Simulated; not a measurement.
The structure in question:

```
Ca Co O
1.0
     3.42239    0.00000    0.00000
     0.00000    3.42239    0.00000
     0.00000    0.00000    3.42239
Ca Co O
1 1 3
Direct
  0.50000 0.50000 0.50000
  0.00000 0.00000 0.00000
  0.50000 0.00000 0.00000
  0.00000 0.50000 0.00000
  0.00000 0.00000 0.50000
```

> Work out the structure from the coordinates.

The stoichiometry is CaCoO$_{3}$. The lattice is primitive cubic and the space group Pm-3m (No. 221). It belongs to the family called cubic perovskite. The cell comprises 1 formula unit: 1 Ca, 1 Co, 3 O. Ca is linked to twelve O in a cuboctahedral arrangement at 2.42 Å. Each Co is bonded to six O in an octahedral arrangement at 1.71 Å. O is linked to four Ca and two Co in a distorted octahedral arrangement (2.42 Å to Ca, 1.71 Å to Co). The bonds build a three-dimensional framework.

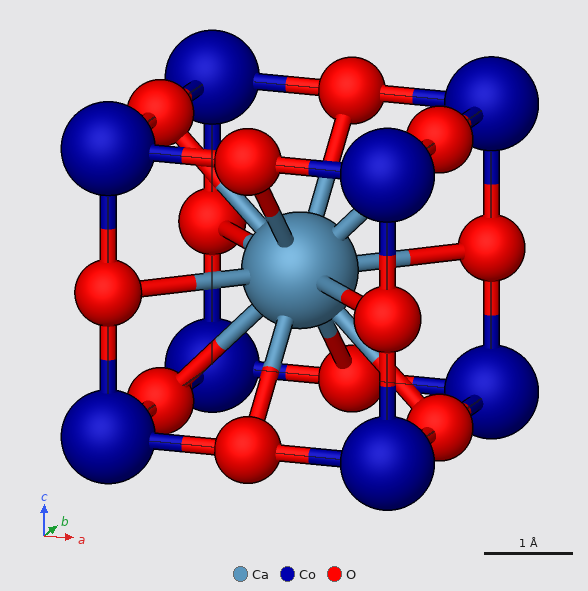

A ball-and-stick picture of a crystal structure, seen slightly off an axis. The frame is the conventional unit cell; atoms at its boundary are shown with their periodic copies.

Starting structure: a structure listed in the Materials Project. Earlier steps of the study may have refined or changed the cell and positions. It was run through an electronic-structure code as a DFT input.

At this level of theory the cell isn't at rest (compressed, at 80 GPa), so its distances can differ from those at equilibrium, the more so the softer the solid.

Time and hardware: the PBEsol single point behind this (5 atoms in its input) took 6.8 s on one thread (processor not recorded). The command was `dft run input.yaml --threads 1 --pin off --max-ram 1331MiB --backend cpu --events-out ev --progress --plain --runs-dir out`. The program was a development build.
